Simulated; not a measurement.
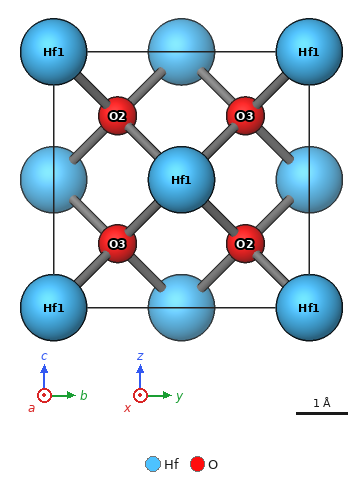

A crystal of HfO$_{2}$ (Fm-3m): the cell is strained in shear in the yz plane, with the atoms kept at their fractional coordinates. x, y and z are the Cartesian axes of the input. The picture shows the reference cell. Style: ball-and-stick. Shown: the conventional cell (4 times the calculation's cell), along the a axis. Lengths and directions refer to the drawn axes.

These are results of DFT PBE, scalar-relativistic, plane waves, PAW, not measurements. (plane-wave cutoff 420 eV; k-point mesh 8 × 8 × 8; occupations gaussian; smearing width 0.05 eV; no spin polarisation). Energies (free energies at the smearing named) are counted from the relaxed crystal.

```xyz
3
Lattice="0.0000 2.5488 2.5488 2.5488 0.0000 2.5488 2.5488 2.5488 0.0000" Properties=species:S:1:pos:R:3 pbc="T T T"
Hf    0.0000    2.5488    2.5488
O     1.2744    1.2744    1.2744
O     3.8232    3.8232    3.8232
```

> What energies does the calculation give (the strain: −0.040, −0.030, −0.020, −0.010, 0.000, 0.005, 0.010, 0.015, 0.020, 0.025, 0.030, 0.035, 0.040)?

| engineering shear strain | E − E(ref) (meV/atom) |
| --- | --- |
| −0.040 | 4.86 |
| −0.030 | 2.73 |
| −0.020 | 1.22 |
| −0.010 | 0.30 |
| 0.000 | 0.00 |
| 0.005 | 0.04 |
| 0.010 | 0.30 |
| 0.015 | 0.67 |
| 0.020 | 1.22 |
| 0.025 | 1.90 |
| 0.030 | 2.73 |
| 0.035 | 3.71 |
| 0.040 | 4.86 |

Points that are alike by symmetry were computed once.

The lowest computed point lies at the strain 0.00 (0.00 meV/atom). The curvature at zero strain, (1/V) d²E/dε², is about 89 GPa; it is C₄₄ with clamped ions. The distortion takes the space group from Fm-3m to Immm. At the strain −0.04 the cell of the drawing goes b 5.098 → 5.099 Å, c 5.098 → 5.099 Å, α 90.0° → 92.3°.

The computed profile (hollow markers are points alike by symmetry):

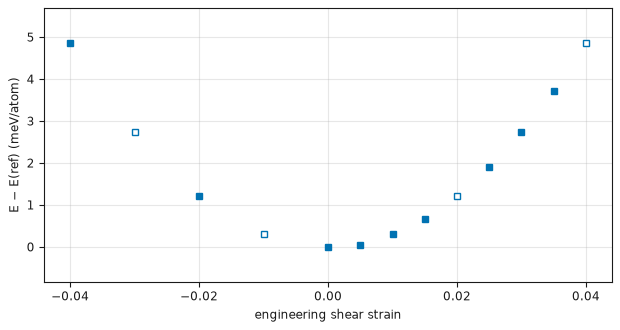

Time and hardware: 9 of the runs behind this (PBE single point; inputs of 3 atoms) took 1.6 to 5.1 s of wall time each (median 3.6 s), on one thread of Intel Xeon Platinum 8259CL (Skylake/Cascade Lake). Launch command: `dft run input.yaml --threads 1 --pin off --max-ram 2560MiB --backend cpu --events-out ev --progress --plain --runs-dir out`. The hosts were shared, and the program was a development build.
